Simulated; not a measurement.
# Calculations on InAs

Part 1: Relaxation

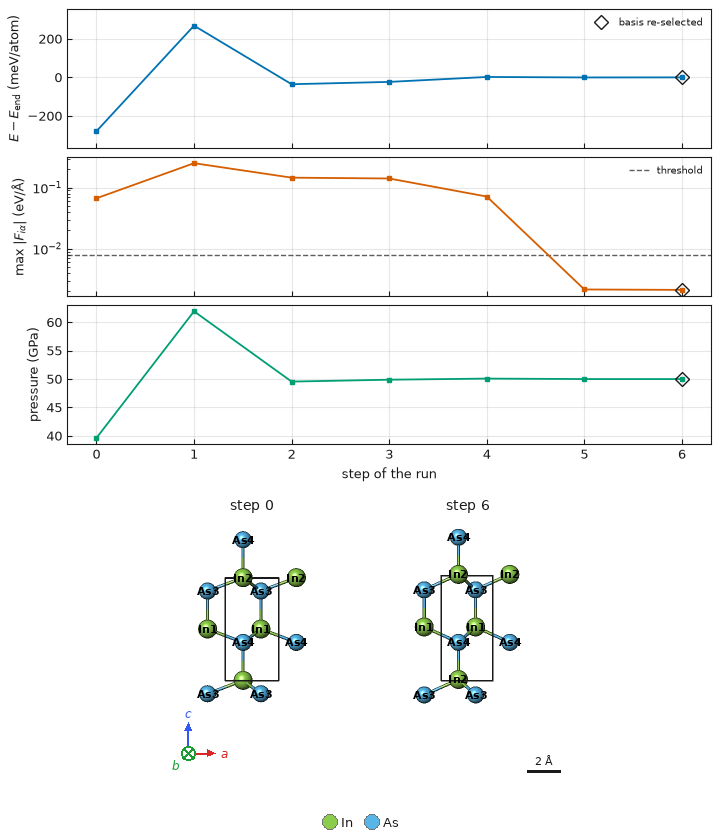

First and last geometry of a relaxation of crystalline InAs (set up in P6_3mc), with the history of the run. A ball-and-stick model of the cell of the calculation, seen along the b axis.

Case: relaxed at 50 GPa.

Theory: DFT PBEsol, scalar-relativistic, plane waves, PAW.

The input:
```yaml
crystal:
  lattice:
    - [3.8260836139, 0.0, 0.0]
    - [-1.913041807, 3.3134856066, 0.0]
    - [0.0, 0.0, 6.3834173133]
  atoms:
    - { symbol: In, position: [0.6666666667, 0.3333333333, 0.5029586058] }
    - { symbol: In, position: [0.3333333333, 0.6666666667, 0.0029586058] }
    - { symbol: As, position: [0.6666666667, 0.3333333333, 0.8725413942] }
    - { symbol: As, position: [0.3333333333, 0.6666666667, 0.3725413942] }
basis:
  ecutwfc: 420
kpoints:
  mp_grid: { grid: [12, 12, 8] }
hamiltonian:
  xc: pbesol
scf:
  occupations: { method: gaussian, width: 0.1 }
output:
  forces: true
  stress: true
  eigenvalues: true
relax:
  adjacent_minimum: "off"
  f_tol: 0.008
  max_steps: 50
  cell: { stress_tol: 0.08, p_target: 50.0 }
```

Run as
```bash
dft run input.yaml --threads 1 --pin off --max-ram 2560MiB --backend cpu --events-out ev --progress --plain --runs-dir out
```

What do the curves and the structures tell?

Answer. It converged. The largest moves relative to the cell, 0.053 Å, are those of In1, In2, As3 and As4. In2 goes along +c. Largest moves by element: In 0.053 Å, As 0.053 Å. The volume changes by −5.0 %, with a = b 3.826 → 3.687 Å (−3.6 %), c 6.383 → 6.532 Å (+2.3 %). Among the contacts that change: In1–As3 2.359 → 2.308 Å, In1–As4 2.361 → 2.334 Å. Bond angles that change, for instance: In2–As3–In2 108.3° → 104.3°, As4–In1–As4 108.3° → 104.3°, In1–As3–In2 110.7° → 114.2°. The space group stays P6_3mc (No. 186). The energy rises by 279 meV per atom in 5 accepted moves (6 points after the start). With the target pressure of 50 GPa, the enthalpy E + pV changes by −35.8 meV per atom. Largest force component: 0.067 eV/Å at the start, 0.0021 eV/Å at the end. Pressure: 39.62 GPa at the start and 49.99 GPa at the end. The SCF was repeated once at an unchanged geometry on a basis and grid sized afresh for the cell, which shifted the energy by 0.3 meV per atom at most.

Part 2: Relaxation

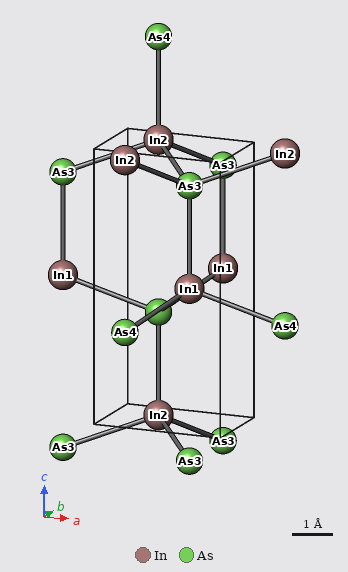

Crystalline InAs (set up in P6_3mc), before the relaxation. The picture is a ball-and-stick view of the cell of the calculation, seen slightly off an axis.

Level of theory: DFT PBEsol, scalar-relativistic, plane waves, PAW.

Input
```yaml
crystal:
  lattice:
    - [4.3113997005, 0.0, 0.0]
    - [-2.1556998503, 3.7337816665, 0.0]
    - [0.0, 0.0, 7.08878558]
  atoms:
    - { symbol: In, position: [0.66666667, 0.33333333, 0.50058814] }
    - { symbol: In, position: [0.33333333, 0.66666667, 0.00058814] }
    - { symbol: As, position: [0.66666667, 0.33333333, 0.87491186] }
    - { symbol: As, position: [0.33333333, 0.66666667, 0.37491186] }
basis:
  ecutwfc: 420
kpoints:
  mp_grid: { grid: [12, 12, 6] }
hamiltonian:
  xc: pbesol
scf:
  occupations: { method: gaussian, width: 0.1 }
output:
  forces: true
  stress: true
  eigenvalues: true
relax:
  adjacent_minimum: "off"
  f_tol: 0.005
  max_steps: 80
  cell: { stress_tol: 0.05 }
```

Command:
```bash
dft run input.yaml --threads 1 --pin off --max-ram 2560MiB --backend cpu --events-out ev --progress --plain --runs-dir out
```

Q: What does the optimiser find from here?

A: The energy falls by 3.0 meV per cell of the calculation in 2 accepted moves (3 points after the start). Largest force component: 0.0032 eV/Å at the start, 0.00034 eV/Å at the end. Pressure: −0.67 GPa at the start and −0.01 GPa at the end. At 1 point the geometry stayed and the basis and grid were re-selected for the new cell (energy shift of 0.3 meV per cell of the calculation at most each time). The atoms keep their places relative to the cell (all moves are under 0.005 Å). The volume changes by −1.2 %, with a = b 4.311 → 4.295 Å (−0.4 %), c 7.089 → 7.058 Å (−0.4 %). Near-neighbour distances that change, for instance: In1–As3 2.654 → 2.642 Å, In1–As4 2.644 → 2.633 Å. The space group stays P6_3mc (No. 186). Cost: 100 s on 1 thread of AMD EPYC 7R43 64-Core Processor (Zen 3), with other jobs on the host, peak memory 0.56 GiB.

History of the run:

```csv
step,"E − E(0), meV/atom","largest force component, eV/Å","pressure, GPa","volume, Å³/atom",note
0,0.00,0.0032,-0.67,28.529,
1,-0.65,0.0030,0.34,28.008,
2,-0.80,0.0003,-0.01,28.182,
3,-0.74,0.0003,-0.01,28.182,"same geometry, new basis"
```

Part 3: A change

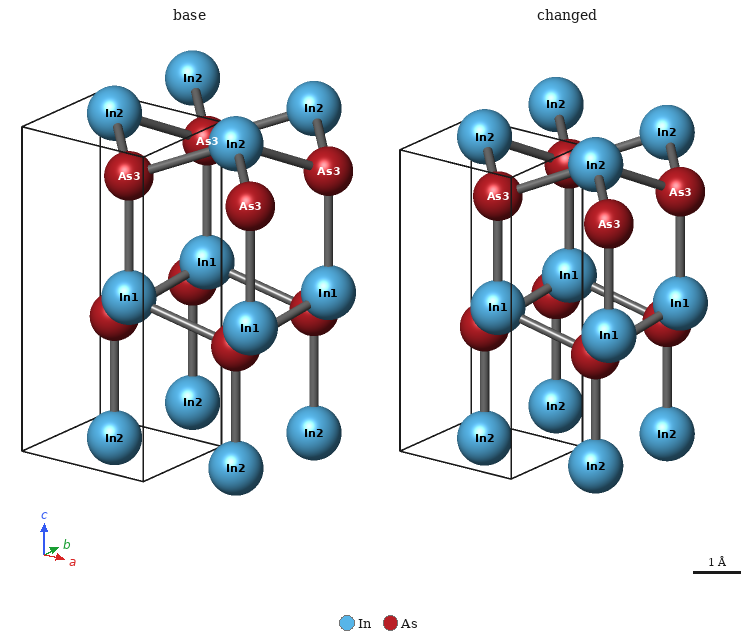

Left: solid InAs (set up in P6_3mc). Right: the same structure after one change, at the same scale. Style: ball-and-stick. Shown: the cell of the calculation, repeated 2 × 2 × 1 with one cell outlined, slightly off an axis.

The calculation used an electronic-structure code, DFT PBEsol, scalar-relativistic, plane waves, PAW. Settings: plane-wave cutoff 420 eV; k-point mesh 12 × 12 × 6; occupations gaussian; smearing width 0.1 eV; no spin polarisation.

The crystal is put under a hydrostatic pressure of 25 GPa. Cell and atoms are relaxed at that pressure.

**How do the computed properties respond?**

The energy rises by 386 meV per atom. Pressure: 0.0 GPa before, 25.0 GPa after. The drawn cell changes as follows: a = b 4.295 → 3.929 Å (−8.5 %), c 7.058 → 6.556 Å (−7.1 %); the volume changes by −22.2 %. The largest moves relative to the cell, 0.016 Å, are those of In and As atoms. Largest moves by element: As 0.016 Å, In 0.016 Å. Some distances before and after: As–In 2.635 → 2.423 Å. The space group stays P6_3mc (No. 186).
